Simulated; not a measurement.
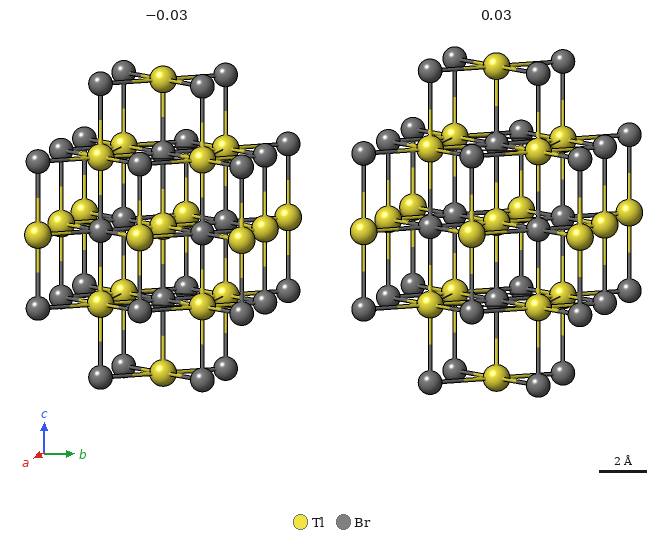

A crystal of TlBr (set up in Fm-3m), under equal strain along all axes (cell held, atoms fixed by symmetry), with energies (extrapolated to zero smearing) counted from the relaxed crystal, which is the row at zero; the cubic crystal is set up in a tetragonal cell with a = a(cubic)/√2 and c = a(cubic). The picture shows the first and the last member. The picture is a ball-and-stick view of the cell of the calculation, seen slightly off an axis.

Computed with an electronic-structure code: DFT PBEsol, scalar-relativistic, plane waves, PAW. Set-up: plane-wave cutoff 420 eV; k-point mesh 6 × 6 × 4; occupations gaussian; smearing width 0.02 eV; no spin polarisation.

| strain | energy (meV/atom) | a (Å) | c (Å) | band gap (eV) |
| --- | --- | --- | --- | --- |
| −0.03 | 21.65 | 4.499 | 6.363 | 1.43 |
| −0.02 | 9.30 | 4.546 | 6.429 | 1.57 |
| −0.01 | 2.29 | 4.592 | 6.494 | 1.71 |
| 0.0 | 0.00 | 4.639 | 6.560 | 1.83 |
| 0.01 | 1.89 | 4.685 | 6.626 | 1.95 |
| 0.02 | ? | ? | ? | ? |
| 0.03 | 16.33 | 4.778 | 6.757 | 2.16 |

Question: One row is withheld. What does the calculation give there?

Answer: A parabola through three neighbouring rows (0.0, 0.01, 0.03) gives, with Lagrange weights, (−0.3333)(0.00) + (1.0000)(1.89) + (0.3333)(16.33) = 7.33 meV/atom. The calculation gives 7.48 meV/atom (a = 4.731 Å, c = 6.691 Å). The estimate is 0.15 meV/atom too low. For the gap a parabola through the rows 0.0, 0.01, 0.03 gives 2.06 eV, and the calculation 2.06 eV (semilocal gaps, lower than measured ones as a rule). From the first member to the last: Br–Tl 3.182 → 3.378 Å.

The whole series:

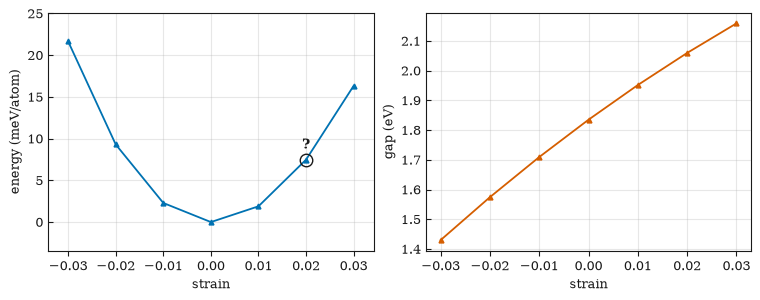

Run times: 7 of the runs behind this (PBEsol single point; inputs of 4 atoms) took 8.4 to 9.7 s of wall time each (median 9 s), on one thread (processor not recorded). The program was a development build.
